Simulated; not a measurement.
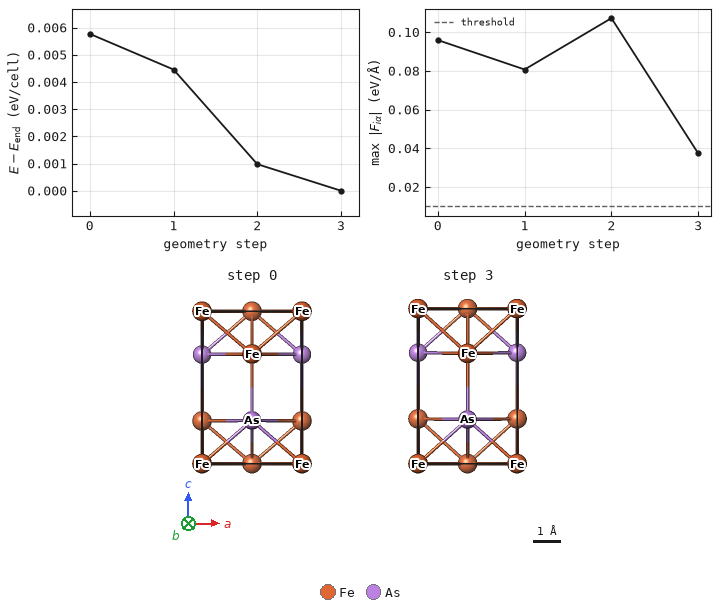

First and last geometry of a relaxation of solid Fe2As (built on the Fe2As-type type), with the history of the run. The picture is a ball-and-stick view of the cell of the calculation, seen along the b axis.

Case: volume × 0.980.

All numbers below come from an electronic-structure code, DFT r2SCAN, scalar-relativistic, plane waves, PAW. (plane-wave cutoff 500 eV; k-point mesh 8 × 8 × 6; occupations gaussian; smearing width 0.05 eV; collinear spin; cell relaxed at fixed volume; force threshold 0.01 eV/Å; at most 40 steps)

What do the curves and the structures tell?

The run was cut off at its time limit before it had confirmed the relaxation, so the last structure need not be the relaxed one. After 3 geometry steps the energy has fallen by 5.8 meV per cell of the calculation. Largest force component: 0.096 eV/Å at the start, 0.037 eV/Å at the end. The pressure goes from 2.77 to 1.54 GPa. The largest moves relative to the cell, 0.050 Å, are those of Fe atoms. Largest moves by element: Fe 0.050 Å, As 0.005 Å. The drawn cell changes at constant volume: a = b 3.781 → 3.747 Å (−0.9 %), c 5.764 → 5.866 Å (+1.8 %). Among the contacts that change: Fe–Fe 2.487 → 2.526 Å, Fe–Fe 2.673 → 2.650 Å, As–Fe 2.673 → 2.650 Å, As–Fe 2.512 → 2.501 Å. The space group stays P4/nmm (No. 129).

```tsv
step	E − E(0), meV/atom	largest force component, eV/Å	pressure, GPa
0	0.00	0.0959	2.77
1	-0.22	0.0807	2.63
2	-0.80	0.1072	1.50
3	-0.96	0.0374	1.54
```

The r2SCAN fixed-volume relaxation behind this (6 atoms in its input) was stopped at its time limit after 3 min of wall time on 4 threads of Arm Neoverse V2, with a peak memory of 1 GiB. Launch command: `dft run input.yaml --threads 4 --pin off --max-ram 7168MiB --backend cpu --events-out ev --progress --plain --runs-dir out`. The host was shared with other jobs. The program was a development build.
